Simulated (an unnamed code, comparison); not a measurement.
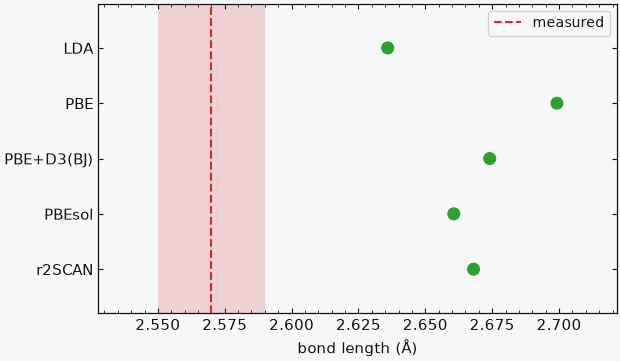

Distance In(m)–Se1(n) (2 around In(m); 2.61 Å in the start structure) by several levels of theory beside the measured value for AgIn₅Se₈ (tetragonal P-42m), space group P-42m (No. 111). The band shows the stated uncertainty of the measurement.

The measurement: single-crystal XRD; melt and slow-cooled single crystal.

Settings: LDA: 420 eV, k mesh 6×6×4, own relaxed cell; PBE: 420 eV, k mesh 6×6×4, own relaxed cell; PBE+D3(BJ): 420 eV, k mesh 6×6×4, own relaxed cell; PBEsol: 420 eV, k mesh 6×6×4, own relaxed cell; r2SCAN: 500 eV, k mesh 6×6×4, own relaxed cell.

The measured value is 2.57 ± 0.02 Å. Nearest: LDA. From nearest to farthest: LDA 2.636 (+2.6 %); PBEsol 2.661 (+3.5 %); r2SCAN 2.668 (+3.8 %); PBE+D3(BJ) 2.674 (+4.0 %); PBE 2.699 (+5.0 %) (values in Å). All levels lie above the measurement.

Computed with the unnamed code: density functional and related methods for the ideal system with static nuclei, beside a published experiment.

```csv
setting,value
measurement temperature,293 K
```

Note: about the measurement: U33 of Se2 was fixed to stabilize the structure refinement; about the measurement and the calculation: same bond by connectivity; the Se labels are swapped, so the paper's Se2 (bonded to In2, not Ag) is Se1 in the model.

Time and hardware: 7 of the runs behind this (unnamed code; inputs of 14 atoms) needed 6.4 s to 2.1 min of wall time each (median 70 s), on 8 threads of Intel Xeon Platinum 8581C (Emerald Rapids). Among them: PBE single point, 6.4 s; r2SCAN cell relaxation, 2.1 min. The times give a sense of scale, and aren't a controlled comparison. The hosts were shared, so the times are rough. The unnamed code was a development build.
